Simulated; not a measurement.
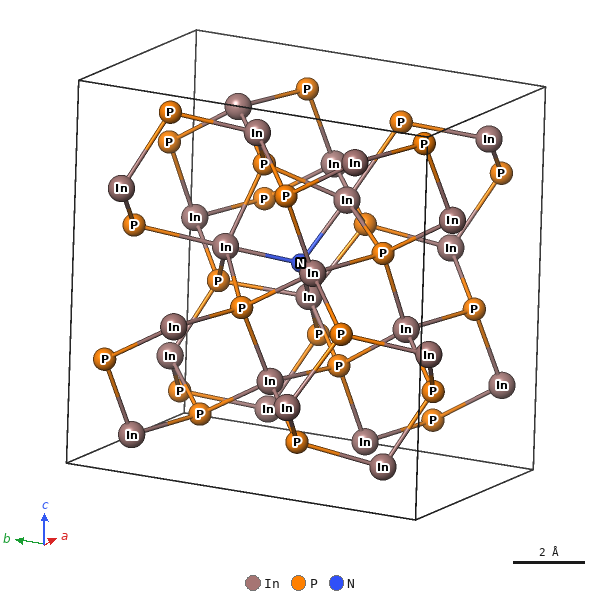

Shown here is a ball-and-stick view of the crystal, taken from a general direction. The wireframe shows the supercell. The host is InP, in a cell of 48 sites, and the cell carries a charge of -1.

What defect is present?

Answer. An interstitial nitrogen atom. It is bonded to three In in a trigonal pyramidal arrangement at about 2.2 Å.

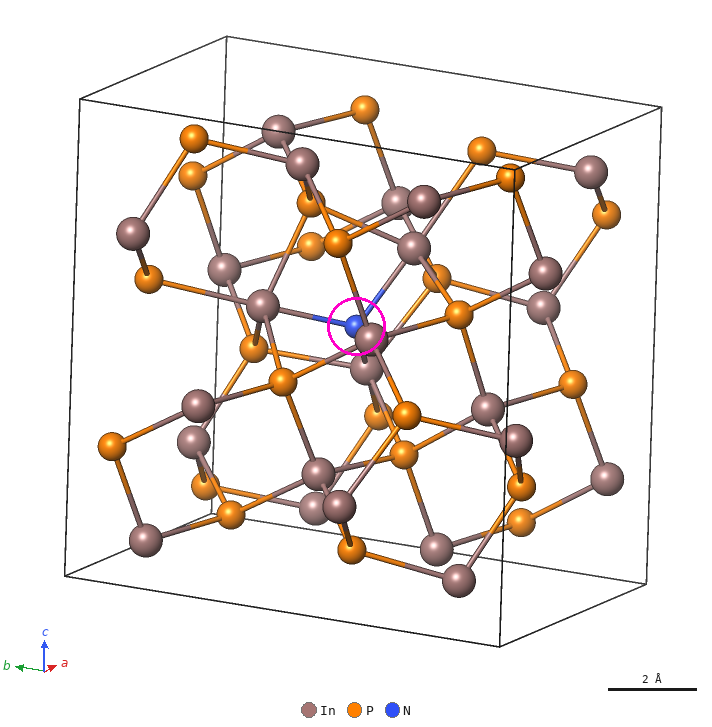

The same cell with a ring at the defect's site.

The atoms were relaxed in the host's cell with DFT PBE, scalar-relativistic, plane waves, PAW.

Timing: the PBE relaxation behind this took 6.8 min of wall time on 4 threads of Intel Xeon at 2.5 GHz (Skylake/Cascade Lake). Shared machine; development build.
